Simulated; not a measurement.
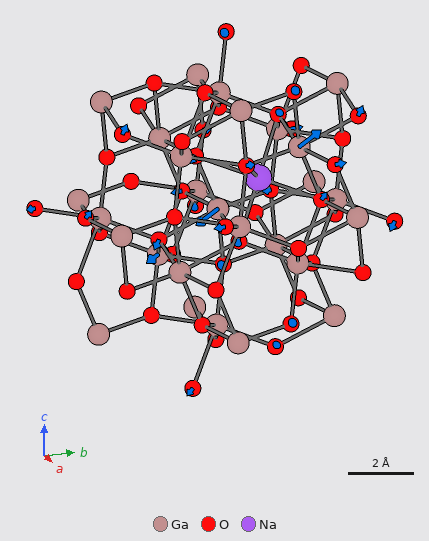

This is a relaxation of a defect cell of composition NaGa₁₆O₂₄. The starting structure is drawn; blue arrows show the displacements, 3 times their true length.

A ball-and-stick model of the atoms within 5.8 Å of the atom that moves most (axes of the cell of the calculation (origin shifted)), seen slightly off an axis.

Case: Na interstitial, charge +0, atoms relaxed at the host's cell.

Level of theory: DFT PBE, scalar-relativistic, plane waves, PAW. Settings: plane-wave cutoff 420 eV; k-point mesh 2 × 2 × 2; occupations gaussian; smearing width 0.01 eV; mesh shifted by (0.5, 0.5, 0.5); collinear spin; atoms relaxed in a fixed cell; force threshold 0.025 eV/Å; at most 45 steps.

Which element moves most?

Gallium: up to 0.37 Å, against 0.13 Å for oxygen.

Describe the change and its energy.

After 4 accepted moves (5 points after the start) the energy has fallen by 2.507 eV per cell of the calculation. The largest force component goes from 7.3 to 0.024 eV/Å. 1 step only repeated the SCF at the same geometry. The largest moves, 0.37 Å, are those of Ga atoms. By element the largest moves are Ga 0.37 Å, O 0.13 Å. Na stays in place. The cell doesn't change. Near-neighbour distances that change, for instance: Ga–Na 1.964 → 2.330 Å, Ga–O 2.105 → 1.954 Å, Ga–O 2.105 → 2.227 Å, Ga–O 1.952 → 2.062 Å. Among the angles between lasting bonds that change: O–Ga–O 161.5° → 173.0°, Ga–O–Na 57.8° → 67.3°, O–Ga–O 103.3° → 94.4°. The run took 77 s on 4 threads of Arm Neoverse V2, with other jobs on the host, peak memory 1.7 GiB.

Limits of the set-up: the k-point mesh is coarse for a cell with partly filled bands; the periodic images lie only 7.4 Å apart, so the values are limited by the cell's size.
